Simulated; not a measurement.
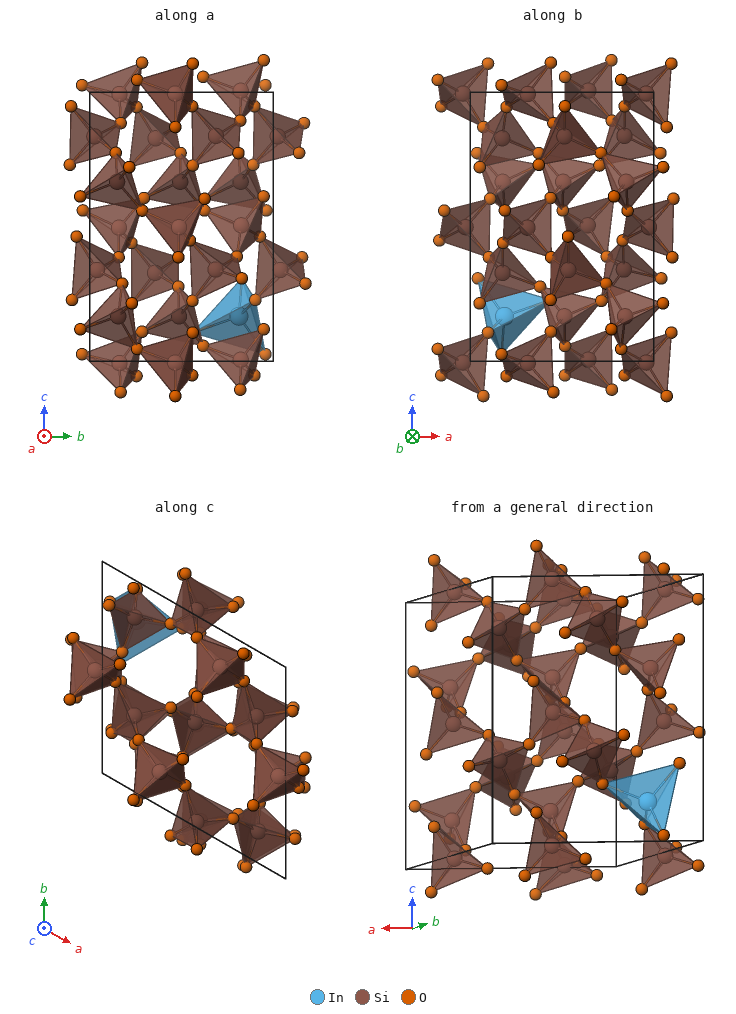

View along the a axis, along the b axis, along the c axis and from a general direction, drawn as a polyhedral model. The parallelepiped is the simulation cell. A few atoms beyond the faces are included.

Size of the cell: a = 8.51 Å, b = 8.51 Å, c = 10.82 Å, α = 90.00°, β = 90.00°, γ = 120.00°.

The composition is InSi₁₇O₃₆.

Which Bravais lattice does it have?

Answer. Base-centred monoclinic.

What are the neighbours of Si?

Answer. Four O in a distorted tetrahedral arrangement at about 1.6 to 1.7 Å.

What shapes are drawn, and how do they link up?

Answer. The polyhedra are InO4 tetrahedra and SiO4 tetrahedra; they share corners.

The model was built from a structure as deposited in the Crystallography Open Database, repeated into a supercell with a point defect put in. The atoms were relaxed in a fixed cell with DFT, PBE, plane-wave PAW, scalar-relativistic.

Run time: the run behind this (54 atoms in its input) needed 15 min of wall time on one thread of Arm Neoverse V2, with a peak memory of 1.8 GiB. The host was shared, so the time is rough. The program was a development build.
